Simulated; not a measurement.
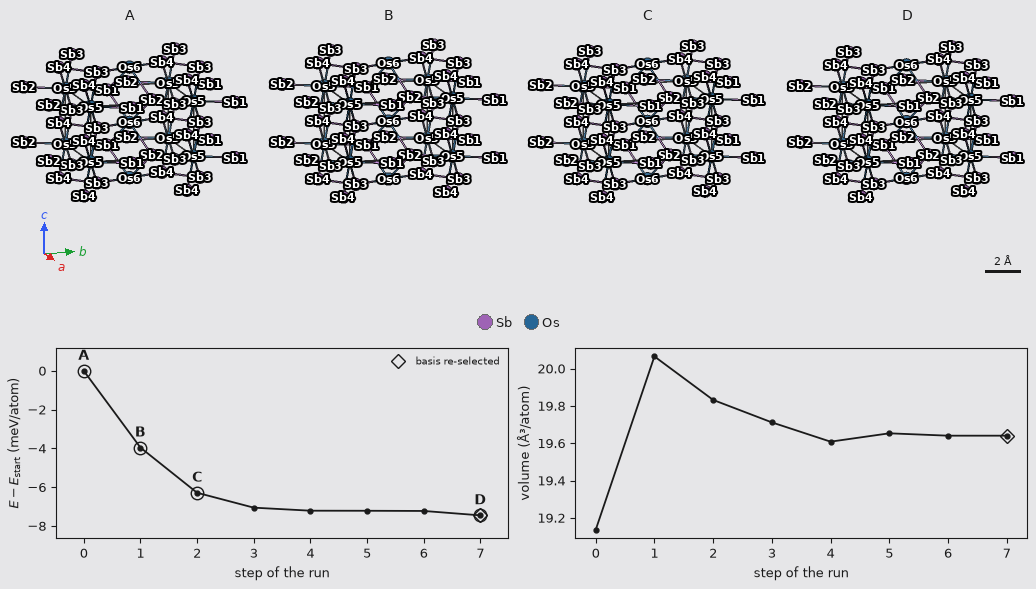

Frames of a relaxation of crystalline Sb₂Os (set up in Pnnm), marked on the history of the run. A ball-and-stick model of the cell of the calculation, seen slightly off an axis.

Case: biaxial strain in the a-b plane of -6.0 %; c and atoms relaxed.

Method: DFT LDA, scalar-relativistic, plane waves, PAW.

Input file:
```yaml
crystal:
  lattice:
    - [5.5629295807, 0.0, 0.0]
    - [0.0, 6.2500017434, 0.0]
    - [0.0, 0.0, 3.3023756694]
  atoms:
    - { symbol: Sb, position: [0.1834433432, 0.3602059939, 0.0] }
    - { symbol: Sb, position: [0.8165566568, 0.6397940061, 0.0] }
    - { symbol: Sb, position: [0.6834433432, 0.1397940061, 0.5] }
    - { symbol: Sb, position: [0.3165566568, 0.8602059939, 0.5] }
    - { symbol: Os, position: [0.0, 0.0, 0.0] }
    - { symbol: Os, position: [0.5, 0.5, 0.5] }
basis:
  ecutwfc: 420
kpoints:
  mp_grid: { grid: [6, 6, 12] }
hamiltonian:
  xc: lda
scf:
  occupations: { method: gaussian, width: 0.02 }
output:
  forces: true
  stress: true
  eigenvalues: true
relax:
  adjacent_minimum: "off"
  f_tol: 0.008
  max_steps: 40
  cell: { stress_tol: 0.015, fix: [a, b, gamma] }
```

Run as
```bash
dft run input.yaml --threads 1 --pin off --max-ram 2560MiB --backend cpu --events-out ev --progress --plain --runs-dir out
```

Q: Describe the path.

A: The largest moves relative to the cell, 0.024 Å, are those of Sb1, Sb2, Sb3 and Sb4. Sb1 goes along [2 1 0]. Os stays in place. The drawn cell changes as follows: a unchanged at 5.563 Å, b unchanged at 6.250 Å, c 3.302 → 3.389 Å (+2.6 %); the volume changes by +2.6 %. Some distances before and after: Sb1–Os5 2.472 → 2.491 Å, Sb1–Sb2 2.687 → 2.704 Å, Sb1–Os6 2.567 → 2.577 Å. Bond angles that change, for instance: Sb1–Os6–Sb2 99.9° → 97.8°, Sb1–Os6–Sb1 80.1° → 82.2°, Os6–Sb2–Os6 80.1° → 82.2°. The space group stays Pnnm (No. 58). Over 6 accepted moves (7 points after the start) the energy falls by 7.4 meV per atom. The largest force component goes from 0.18 to 0.00056 eV/Å. Pressure: 21.98 GPa at the start and 17.56 GPa at the end. At 1 point the geometry stayed and the basis and grid were re-selected for the new cell (energy shift of 0.2 meV per atom at most each time). The run took 3.2 min on 1 thread of Intel(R) Xeon(R) Platinum 8488C (Sapphire Rapids), on a shared host, peak memory 0.79 GiB. Energy changes below include the shifts from bases selected anew. From step 0 to 1: Sb atoms move most (0.04 Å), volume +4.9 %, energy −4.0 meV per atom. From step 1 to 2: volume −1.2 %, energy −2.3 meV per atom. From step 2 to 7: Sb atoms move most (0.02 Å), volume −1.0 %, energy −1.2 meV per atom.

```
step  E − E(0), meV/atom  largest force component, eV/Å  pressure, GPa  volume, Å³/atom                      note
   0                0.00                         0.1830          21.98           19.136                          
   1               -3.96                         0.1792          14.16           20.066                          
   2               -6.28                         0.1097          16.15           19.832                          
   3               -7.05                         0.0459          17.04           19.712                          
   4               -7.21                         0.0205          17.82           19.609                          
   5               -7.21                         0.0058          17.47           19.653                          
   6               -7.22                         0.0006          17.57           19.641                          
   7               -7.45                         0.0006          17.56           19.641  same geometry, new basis
```
